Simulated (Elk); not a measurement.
**Run report: BeCo, optical-spectrum calculation (part 2 of 2)**

Continued. System: BeCo (Pm-3m, 2 atoms in the cell). Method: DFT, PBE, all-electron APW+lo, Dirac cores, scalar-relativistic bands with second-variational spin-orbit coupling (Elk 11.2.3 (patched build)); R·Gmax 8, 11×11×11 k-mesh. The structure derives from a Materials Project entry. It belongs to a series of runs on one base structure; here: absorption at the Co L2,3 edge.

Geometry of the input (Å; fractional positions):
```
2.5718  0.0000  0.0000
0.0000  2.5718  0.0000
0.0000  0.0000  2.5718
Be 0.0000  0.0000  0.0000
Co 0.5000  0.5000  0.5000
```

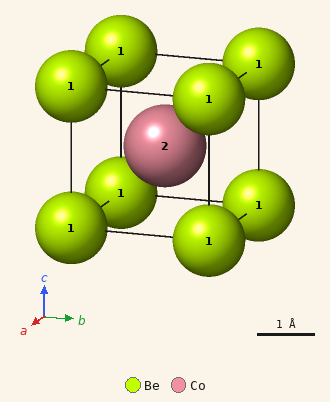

Figure 1. The structure (spheres-only view of the cell of the calculation, seen slightly off an axis; atoms are numbered from 1 in the order of the input).

INFO.OUT, continued:
```
Energies :
 Fermi                       :     0.28452065589030
 sum of occupied eigenvalues :     -810.68029808354
 electron kinetic            :      1424.4400811164
 core electron kinetic       :      901.29207316924
 Coulomb                     :     -2770.5275656817
 Coulomb potential           :     -2157.7162236107
 nuclear-nuclear             :     -235.29294428599
 electron-nuclear            :     -2920.1308676806
 Hartree                     :      384.89624628480
 Madelung                    :     -1691.6694538764
 xc potential                :     -77.305733505825
 xc effective B-field        :    -0.60009927839110E-01
 external B-field            :      0.0000000000000
 exchange                    :     -60.945717670588
 correlation                 :     -1.4196693436342
 electron entropic           :    -0.14633667855747E-01
 total energy                :     -1408.4675052474
 (external B-field energy excluded from total)

Charges :
 core                        :    8.000000000
 valence                     :    23.00000000
 interstitial                :    2.480263004
 muffin-tins (core leakage)
  species : 1 (Be)
   atom 1                    :    2.807524205     (  0.2608489980E-02)
  species : 2 (Co)
   atom 1                    :    25.71221279     (  0.1401371163E-02)
 total in muffin-tins        :    28.51973700
 total calculated charge     :    30.99577813
 total charge                :    31.00000000
 error                       :   0.4221870040E-02

Moments :
 interstitial                :   0.8311033067E-01
 muffin-tins
  species : 1 (Be)
   atom 1                    :   0.5244016642E-01
  species : 2 (Co)
   atom 1                    :   -1.670073173
 total in muffin-tins        :   -1.617633007
 total moment                :   -1.534522676

┌─────────────────┐
│ Loop number : 2 │
└─────────────────┘

Energies :
 Fermi                       :     0.28404390018547
 sum of occupied eigenvalues :     -810.70905036545
 electron kinetic            :      1422.0723021606
 core electron kinetic       :      900.59278970875
 Coulomb                     :     -2770.6949888577
 Coulomb potential           :     -2157.5923316235
 nuclear-nuclear             :     -235.29294428599
 electron-nuclear            :     -2920.5910505269
 Hartree                     :      385.18900595518
 Madelung                    :     -1691.8988230459
 xc potential                :     -75.121234053272
 xc effective B-field        :    -0.59428053787421E-01
 external B-field            :      0.0000000000000
 exchange                    :     -60.961787835483
 correlation                 :     -1.4197229790050
 electron entropic           :    -0.14644864621982E-01
 total energy                :     -1411.0188423762
 (external B-field energy excluded from total)

Charges :
 core                        :    8.000000000
 valence                     :    23.00000000
 interstitial                :    2.472163512
 muffin-tins (core leakage)
  species : 1 (Be)
   atom 1                    :    2.803748990     (  0.2608594107E-02)
  species : 2 (Co)
   atom 1                    :    25.72408750     (  0.1398361902E-02)
 total in muffin-tins        :    28.52783649
 total calculated charge     :    30.99578097
 total charge                :    31.00000000
 error                       :   0.4219034896E-02

Moments :
 interstitial                :   0.8360467298E-01
 muffin-tins
  species : 1 (Be)
   atom 1                    :   0.5237511225E-01
  species : 2 (Co)
   atom 1                    :   -1.661357242
 total in muffin-tins        :   -1.608982130
 total moment                :   -1.525377457

RMS change in Kohn-Sham potential (target) :    5.291537631     (  0.1000000000E-05)
Absolute change in total energy (target)   :    2.551337129     (  0.1000000000E-04)

[... loops left out ...]

┌──────────────────┐
│ Loop number : 50 │
└──────────────────┘

Energies :
 Fermi                       :     0.33933696192430
 sum of occupied eigenvalues :     -808.46629917707
 electron kinetic            :      1427.8701634382
 core electron kinetic       :      901.41112444410
 Coulomb                     :     -2773.4566547511
 Coulomb potential           :     -2155.0263936993
 nuclear-nuclear             :     -235.29294428599
 electron-nuclear            :     -2928.7149114493
 Hartree                     :      390.55120098420
 Madelung                    :     -1695.9434579015
 xc potential                :     -81.310068915987
 xc effective B-field        :    -0.17886044120791E-10
 external B-field            :      0.0000000000000
 exchange                    :     -61.227001087363
 correlation                 :     -1.4223641191668
 electron entropic           :    -0.15045575341281E-01
 total energy                :     -1408.2509020948
 (external B-field energy excluded from total)

Charges :
 core                        :    8.000000000
 valence                     :    23.00000000
 interstitial                :    2.297504456
 muffin-tins (core leakage)
  species : 1 (Be)
   atom 1                    :    2.724799113     (  0.2558316623E-02)
  species : 2 (Co)
   atom 1                    :    25.97769643     (  0.1347459662E-02)
 total in muffin-tins        :    28.70249554
 total calculated charge     :    30.99589726
 total charge                :    31.00000000
 error                       :   0.4102737016E-02

Moments :
 interstitial                :   0.3134614793E-05
 muffin-tins
  species : 1 (Be)
   atom 1                    :   0.1327824311E-05
  species : 2 (Co)
   atom 1                    :  -0.2541307214E-04
 total in muffin-tins        :  -0.2408524783E-04
 total moment                :  -0.2095063303E-04

RMS change in Kohn-Sham potential (target) :   0.3044020272E-06 (  0.1000000000E-05)
Absolute change in total energy (target)   :   0.2008971478E-06 (  0.1000000000E-04)

Convergence targets achieved

┌──────────────────┐
│ Loop number : 51 │
└──────────────────┘

Energies :
 Fermi                       :     0.33933696105582
 sum of occupied eigenvalues :     -808.46629921348
 electron kinetic            :      1427.8701632466
 core electron kinetic       :      901.41112444851
 Coulomb                     :     -2773.4566545835
 Coulomb potential           :     -2155.0263933897
 nuclear-nuclear             :     -235.29294428599
 electron-nuclear            :     -2928.7149114249
 Hartree                     :      390.55120112731
 Madelung                    :     -1695.9434578887
 xc potential                :     -81.310069070325
 xc effective B-field        :    -0.17811276782574E-10
 external B-field            :      0.0000000000000
 exchange                    :     -61.227001091273
 correlation                 :     -1.4223641191702
 electron entropic           :    -0.15045575332864E-01
 total energy                :     -1408.2509021227
 (external B-field energy excluded from total)

Charges :
 core                        :    8.000000000
 valence                     :    23.00000000
 interstitial                :    2.297504450
 muffin-tins (core leakage)
  species : 1 (Be)
   atom 1                    :    2.724799110     (  0.2558316622E-02)
  species : 2 (Co)
   atom 1                    :    25.97769644     (  0.1347459661E-02)
 total in muffin-tins        :    28.70249555
 total calculated charge     :    30.99589726
 total charge                :    31.00000000
 error                       :   0.4102737015E-02

Moments :
 interstitial                :   0.3119590843E-05
 muffin-tins
  species : 1 (Be)
   atom 1                    :   0.1324194828E-05
  species : 2 (Co)
   atom 1                    :  -0.2539603039E-04
 total in muffin-tins        :  -0.2407183556E-04
 total moment                :  -0.2095224471E-04

┌──────────────────────────────┐
│ Self-consistent loop stopped │
└──────────────────────────────┘

Warning : the lowest level lies among the core levels :   -28.02275654      -3.137870404

Warning : core states of species 1 leak from the muffin-tin :   0.2558316622E-02

Warning : core states of species 2 leak from the muffin-tin :   0.1347459661E-02

Warning : degenerate sets left as the solver has them : 183

Wrote STATE.OUT
```

File EVALCORE.OUT:
```
Species :    1 (Be), atom :    1
 n =  1, l =  0, k =  1 :   -3.290681576

Species :    2 (Co), atom :    1
 n =  1, l =  0, k =  1 :   -278.3803691
 n =  2, l =  0, k =  1 :   -32.40809476
 n =  3, l =  0, k =  1 :   -3.137870404
```

File LINENGY.OUT:
```
Species : 1 (Be), atom : 1
 APW functions :
  l = 0, energy derivative = 0 :   0.1500000000
  l = 1, energy derivative = 0 :   0.1500000000
  l = 2, energy derivative = 0 :   0.1500000000
  l = 3, energy derivative = 0 :   0.1500000000
  l = 4, energy derivative = 0 :   0.1500000000
  l = 5, energy derivative = 0 :   0.1500000000
  l = 6, energy derivative = 0 :   0.1500000000
  l = 7, energy derivative = 0 :   0.1500000000
  l = 8, energy derivative = 0 :   0.1500000000
  l = 9, energy derivative = 0 :   0.1500000000
  l = 10, energy derivative = 0 :   0.1500000000
 local-orbital functions :
  l.o. = 1, l = 0, energy derivative = 0 :   0.1500000000
  l.o. = 1, l = 0, energy derivative = 1 :   0.1500000000
  l.o. = 2, l = 1, energy derivative = 0 :   0.1500000000
  l.o. = 2, l = 1, energy derivative = 1 :   0.1500000000
  l.o. = 3, l = 1, energy derivative = 0 :   0.1500000000
  l.o. = 3, l = 1, energy derivative = 1 :   0.1500000000
  l.o. = 3, l = 1, energy derivative = 2 :   0.1500000000

Species : 2 (Co), atom : 1
 APW functions :
  l = 0, energy derivative = 0 :   0.1500000000
  l = 1, energy derivative = 0 :   0.1500000000
  l = 2, energy derivative = 0 :   0.1500000000
  l = 3, energy derivative = 0 :   0.1500000000
  l = 4, energy derivative = 0 :   0.1500000000
  l = 5, energy derivative = 0 :   0.1500000000
  l = 6, energy derivative = 0 :   0.1500000000
  l = 7, energy derivative = 0 :   0.1500000000
  l = 8, energy derivative = 0 :   0.1500000000
  l = 9, energy derivative = 0 :   0.1500000000
  l = 10, energy derivative = 0 :   0.1500000000
 local-orbital functions :
  l.o. = 1, l = 0, energy derivative = 0 :   0.1500000000
  l.o. = 1, l = 0, energy derivative = 1 :   0.1500000000
  l.o. = 2, l = 1, energy derivative = 0 :   0.1500000000
  l.o. = 2, l = 1, energy derivative = 1 :   0.1500000000
  l.o. = 3, l = 2, energy derivative = 0 :   0.1500000000
  l.o. = 3, l = 2, energy derivative = 1 :   0.1500000000
  l.o. = 4, l = 1, energy derivative = 0 :   0.1500000000
  l.o. = 4, l = 1, energy derivative = 0 :   -1.788935610
  l.o. = 5, l = 2, energy derivative = 0 :   0.1500000000
  l.o. = 5, l = 2, energy derivative = 0 :   0.3321660412
  l.o. = 6, l = 1, energy derivative = 0 :   0.1500000000
  l.o. = 6, l = 1, energy derivative = 0 :   -27.66360855
  l.o. = 7, l = 1, energy derivative = 0 :   0.1500000000
  l.o. = 7, l = 1, energy derivative = 1 :   0.1500000000
  l.o. = 7, l = 1, energy derivative = 2 :   0.1500000000
  l.o. = 8, l = 2, energy derivative = 0 :   0.1500000000
  l.o. = 8, l = 2, energy derivative = 1 :   0.1500000000
  l.o. = 8, l = 2, energy derivative = 2 :   0.1500000000
```

Summary:

```csv
quantity,value
outcome,converged
space group (tolerance 0.01 Å),Pm-3m (221)
total energy,−1408.250902 hartree
Fermi energy,0.339337 hartree
wall time,14 min
peak memory,0.18 GiB
```

Notes:

The electronic state found may not be the lowest one. The program warns: spin-orbit splittings by the second variation are low, by 9 per cent in xenon's p shell and 22 in radon's: local-orbitals by j (lorbdm 7 and 8, zora) mend levels alone; the lowest level lies among the core levels :   -28.02275654      -3.137870404 is it the species file's wish, or a core state in the basis a second time?; core states of species 1 leak from the muffin-tin; core states of species 2 leak from the muffin-tin; degenerate sets left as the solver has them.
